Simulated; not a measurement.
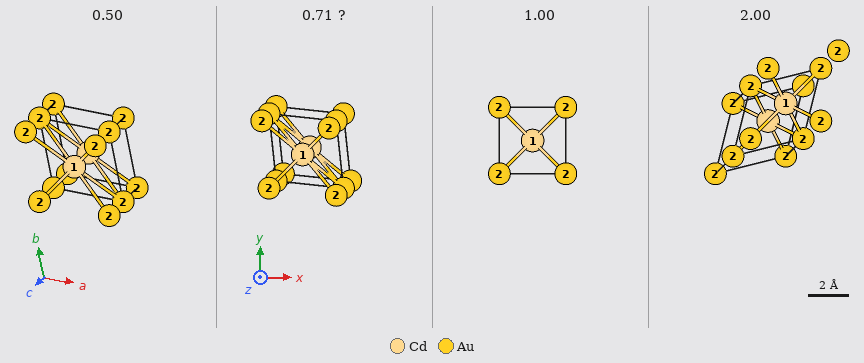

Energy scan for a crystal of CdAu (Pm-3m), in which the ratio of the cell's length along [111] to its lengths across, counted as 1 for the reference, is changed at fixed volume (a trigonal path), with the atoms kept at their fractional coordinates. x, y and z are the Cartesian axes of the input. The picture is a ball-and-stick view of the cell of the calculation, repeated 1 × 1 × 2 with one cell outlined, seen along the c axis.

Theory: DFT PBEsol, scalar-relativistic, plane waves, PAW. Settings: plane-wave cutoff 420 eV; k-point mesh 16 × 16 × 16; occupations gaussian; smearing width 0.15 eV; no spin polarisation. Energies (free energies at the smearing named) are counted from the cell as listed in its source, which wasn't relaxed.

```
axial ratio over its reference value  ΔE (meV/atom)
                                0.50           9592
                                0.60           3323
                                0.71              ?
                                0.85            144
                                0.93             22
                                1.00              0
                                1.08             17
                                1.20             72
                                1.41            175
                                1.70            264
                                2.00            291
```

> Fill in the missing row.

A straight line between the two neighbours gives 1924 meV/atom. A cubic through the four nearest rows (0.50, 0.60, 0.85, 0.93) gives, with Lagrange weights, (−0.2251)(9592) + (0.7840)(3323) + (0.7260)(144) + (−0.2849)(22) = 544 meV/atom. The calculation gives 990 meV/atom, so the cubic is 446 meV/atom too low and the straight line 934 meV/atom too high, as the curve bends upwards here.

The whole profile:

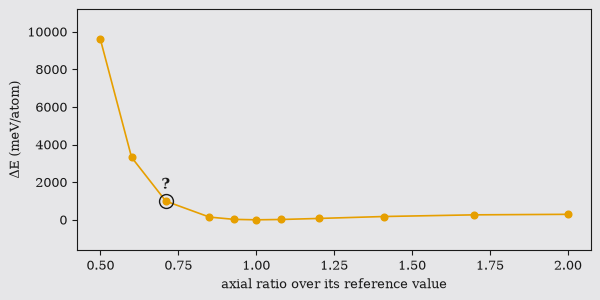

Run times: 11 of the runs behind this (PBEsol single point; inputs of 2 atoms) took 6.1 to 22 s of wall time each (median 15 s), on one thread of Arm Neoverse V1 or Arm Neoverse V2. Launch command: `dft run input.yaml --threads 1 --pin off --max-ram 2560MiB --backend cpu --events-out ev --progress --plain --runs-dir out`. The hosts were shared, so the times are rough. The program was a development build.
